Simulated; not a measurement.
System: CuPd (space group R-3m).

Calculation: plane-wave DFT, no spin polarisation; energies at scaled volumes of the given cell, shape and fractions fixed, counted from the fit's minimum, third-order Birch-Murnaghan fit. All runs: no spin polarisation.

- k mesh: 11×11×11
- occupations: Fermi–Dirac
- smearing width: 0.05 eV
- potentials: built-in PAW

Settings that differ: r2SCAN: density cutoff 2000 eV, wave cutoff 500 eV; LDA: density cutoff 1680 eV, wave cutoff 420 eV.

Predict the pressure against volume, with one curve for each functional. The cases: r2SCAN; LDA.

The fitted equilibrium volumes, smallest first, are LDA 12.694, r2SCAN 13.358 Å³/atom. The fitted bulk moduli, smallest first, are r2SCAN 172.6, LDA 207.7 GPa. For r2SCAN, the pressure falls from 11.73 GPa at volume 12.60 Å³/atom to −9.06 GPa at 14.21 Å³/atom, and changes sign near 13.36 Å³/atom. For LDA, the pressure falls from 1.51 GPa at volume 12.60 Å³/atom to −17.42 GPa at 14.21 Å³/atom, and changes sign near 12.70 Å³/atom.

r2SCAN:
```json
{"volume (Å³/atom)": "12.60", "pressure (GPa)": "11.73"}
{"volume (Å³/atom)": "12.87", "pressure (GPa)": "7.07"}
{"volume (Å³/atom)": "13.14", "pressure (GPa)": "2.97"}
{"volume (Å³/atom)": "13.41", "pressure (GPa)": "-0.64"}
{"volume (Å³/atom)": "13.68", "pressure (GPa)": "-3.81"}
{"volume (Å³/atom)": "13.94", "pressure (GPa)": "-6.60"}
{"volume (Å³/atom)": "14.21", "pressure (GPa)": "-9.06"}
```

LDA:
```json
{"volume (Å³/atom)": "12.60", "pressure (GPa)": "1.51"}
{"volume (Å³/atom)": "12.87", "pressure (GPa)": "-2.78"}
{"volume (Å³/atom)": "13.14", "pressure (GPa)": "-6.54"}
{"volume (Å³/atom)": "13.41", "pressure (GPa)": "-9.84"}
{"volume (Å³/atom)": "13.68", "pressure (GPa)": "-12.72"}
{"volume (Å³/atom)": "13.94", "pressure (GPa)": "-15.24"}
{"volume (Å³/atom)": "14.21", "pressure (GPa)": "-17.42"}
```

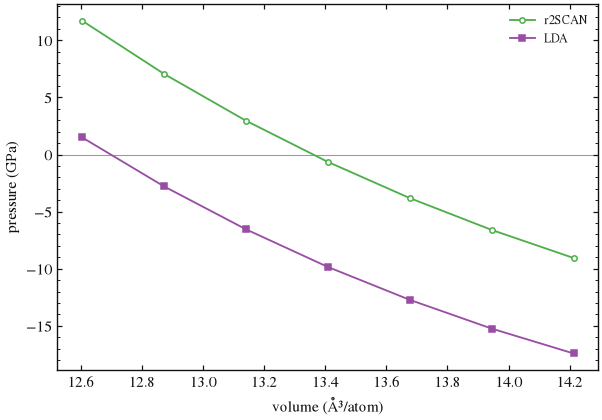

Limits of the calculation: the atomic fractions, and in a volume scan the shape, are frozen while scaling, which makes layered, chain and framework solids too stiff.

Wall time of the runs with 2 atoms in the input: r2SCAN single point (7 runs), 4.3 to 7.1 s each on 2 threads; LDA single point (7 runs), 5.3 to 7.8 s each on one thread; r2SCAN equation of state, 38 s on 2 threads; LDA equation of state, 45 s on one thread. They ran on Intel Xeon Platinum 8375C (Ice Lake) or Intel Xeon at 2.3 GHz. This isn't a like-for-like benchmark. The hosts were shared with other jobs. The program was a development build.
